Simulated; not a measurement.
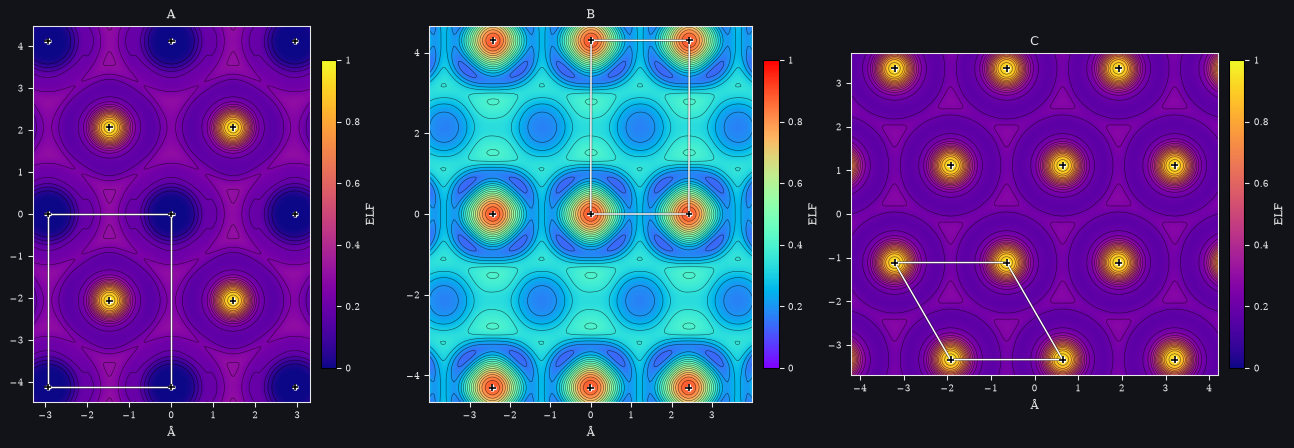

The ELF of 3 systems, each on a plane through atoms (crosses mark nuclei in the plane).

Method: DFT, PBEsol, PAW with the program's default frozen-core files, scalar-relativistic.

System 1: ZnCu, the (11̄0) plane of the conventional cell. Space group P4/mmm; changed on purpose from its base cell (equal xx and yy strain of -1 %, PAW files); computed pressure about −2 GPa in this cell; computed without spin polarisation.

```
Zn Cu
1.0
     2.91555    0.00000    0.00000
     0.00000    2.91555    0.00000
     0.00000    0.00000    2.94500
Zn Cu
1 1
Direct
  0.50000 0.50000 0.50000
  0.00000 0.00000 0.00000
```

System 2: Fe, the (010) plane of the cell of the magnetic structure. Space group P-1; a structure from a database of computed crystals, not necessarily the ambient phase; computed pressure about −13 GPa in this cell; spin-polarised.

```
Fe
1.0
     2.43137    0.00000    0.00000
    -0.01295    4.74859    0.00000
     0.00731   -0.00016    4.30139
Fe
4
Direct
  0.00000 0.13700 0.75000
  0.50000 0.63700 0.75000
  0.00348 0.86648 0.25000
  0.50348 0.36648 0.25000
```

System 3: Cu, the (001) plane of the conventional cell. Space group R-3m; changed on purpose from its base cell (equal xy, yz and zx shear strains of -1 %, PAW files); computed pressure about −7 GPa in this cell; computed without spin polarisation.

**Match each panel to its system.**

Panel A is system 1, ZnCu: the plane holds Zn and Cu. Zn–Cu (2.53 Å): the ELF is about 0.25 at the midpoint: no localised pair shows between them. Panel B is system 2, Fe: the plane holds Fe. Fe–Fe (2.43 Å): the ELF is about 0.25 at the midpoint; no localised pair shows between them. Panel C is system 3, Cu: the plane holds Cu. Cu–Cu (2.57 Å): the ELF is about 0.20 at the midpoint: no shared electron pair shows on this line.

Cost: 3 timed runs behind this took 5.8 s to 3 min of wall time each, on one thread of Arm Neoverse V1 or Arm Neoverse V2. Launch command: `dft run input.yaml --threads 1 --pin off --max-ram 3072MiB --backend cpu --events-out ev --progress --plain --runs-dir out`. The hosts were shared with other jobs. The program was a development build.
